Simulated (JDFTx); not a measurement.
**A series of single points on LiH**

System: LiH (2 atoms in the cell).
Method: Kohn-Sham DFT of a periodic cell, PBEsol, PseudoDojo-SR-PBEsol-0.4.1-standard, no spin polarisation (JDFTx 1.7.0 (patched build)).

The 7 runs differ only in the geometry, by an even scaling of the cell at fixed fractional positions. The structure derives from an entry of the Crystallography Open Database.

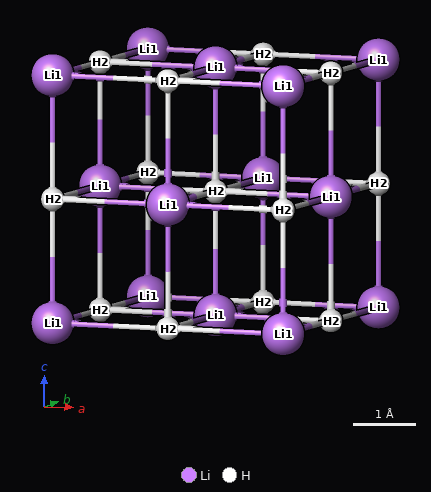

Figure 1. The structure of run 4 (ball-and-stick view of the cell 4 times as large as that of the calculation, set on its symmetry axes, seen slightly off an axis; atoms are numbered from 1 in the order of the input). An atom can appear more than once, as a periodic image.

### Input of run 4
```
lattice \
    0.0000000000     3.8488996843     3.8488996843 \
    3.8488996843     0.0000000000     3.8488996843 \
    3.8488996843     3.8488996843     0.0000000000
coords-type Lattice
ion Li     0.0000000000     0.0000000000     0.0000000000 1
ion H      0.5000000000     0.5000000000     0.5000000000 1

ion-species pseudo/Li.upf
ion-species pseudo/H.upf
elec-cutoff 37 296
elec-ex-corr gga-PBEsol
kpoint-folding 11 11 11
elec-smearing Fermi 0.0018374661
elec-n-bands 7
electronic-SCF nIterations 100 energyDiffThreshold 1e-09
electronic-minimize nIterations 30 energyDiffThreshold 1e-7
forces-output-coords Cartesian

dump-name run.$VAR
dump End Ecomponents EigStats BandEigs Kpoints Forces Stress
```

Command:
```bash
jdftx -c 1 -i LiH.in -o LiH.out
```

Lattice vectors (Å) and fractional positions of run 4:
```
   0.000000    2.036750    2.036750
   2.036750    0.000000    2.036750
   2.036750    2.036750    0.000000
Li  0.000000  0.000000  0.000000
H   0.500000  0.500000  0.500000
```

Run 2 differs from it as follows:
```diff
-    0.0000000000     3.8488996843     3.8488996843 \
-    3.8488996843     0.0000000000     3.8488996843 \
-    3.8488996843     3.8488996843     0.0000000000
+    0.0000000000     3.7968811498     3.7968811498 \
+    3.7968811498     0.0000000000     3.7968811498 \
+    3.7968811498     3.7968811498     0.0000000000
```

### Results, with one run withheld

| run | volume per atom (Å³) | free energy per atom, from the lowest run given (meV) | pressure (GPa) | gap on the mesh (eV) |
| --- | --- | --- | --- | --- |
| 1 | 7.942 | 0.00 | −0.33 | 2.94 |
| 2 | 8.111 | ? | ? | ? |
| 3 | 8.280 | 2.12 | −1.73 | 2.97 |
| 4 | 8.449 | 4.23 | −2.34 | 2.98 |
| 5 | 8.618 | 6.95 | −2.90 | 2.99 |
| 6 | 8.787 | 10.23 | −3.41 | 3.00 |
| 7 | 8.956 | 14.03 | −3.87 | 3.01 |

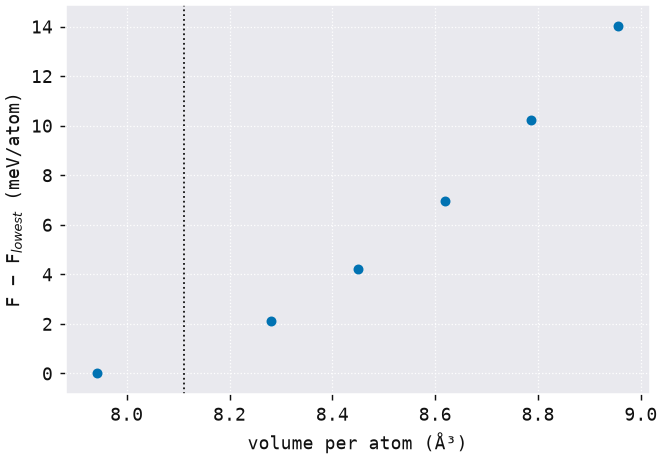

Figure 2. Free energy per atom of the runs given; the dotted line marks run 2.

Fit the runs given and predict run 2.

A cubic polynomial in V^(−2/3) (the Birch–Murnaghan form), fitted to the 6 runs given, misses them by under 0.01 meV per atom. With x = V^(−2/3) − 0.24020 Å⁻², it reads F = 4.9029 − 811.96 x + 33804 x² − 45488 x³ (meV per atom). At run 2 it gives 0.69 meV per atom, and the run itself gives 0.69. The slope of the fit gives a pressure −dF/dV of −1.02 GPa there, and the run prints −1.06 GPa. The fit has no minimum inside this range. The gap on the mesh goes, without turning, from 2.94 eV in run 1 to 3.01 eV in run 7; run 2 has 2.96 eV. These are gaps of this functional on this mesh, which can miss the band edges; they aren't the measured gap.

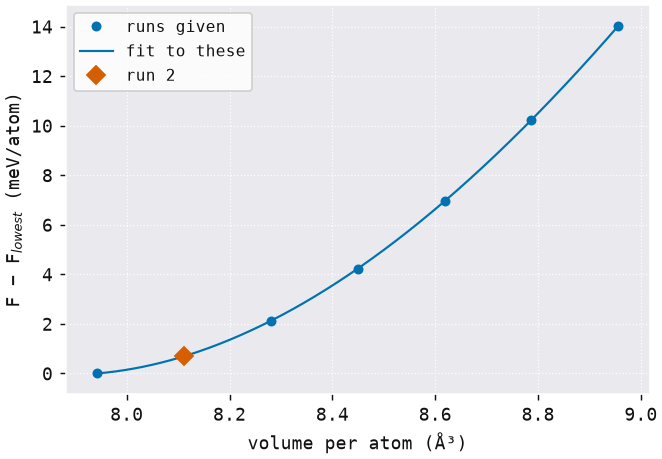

Figure 3. The fit and the withheld run.

### Some lines of the output (run 2)
```
[...]
unit cell volume = 109.474
     Etot =       -7.7607343509613642
        F =       -7.7607343509613642
	HOMO-LUMO gap: +0.108624
	Optical gap  : +0.108624 at state 35 ( [ +0.000000 +0.454545 -0.454545 ] spin 0 )
```

Run times: 7 timed runs behind this (PBEsol equation of state; inputs of 2 atoms) took 7.4 to 7.9 s of wall time each (median 7.6 s), on one thread of Intel Xeon 6975P-C (Granite Rapids). The hosts were shared, so the times are rough.
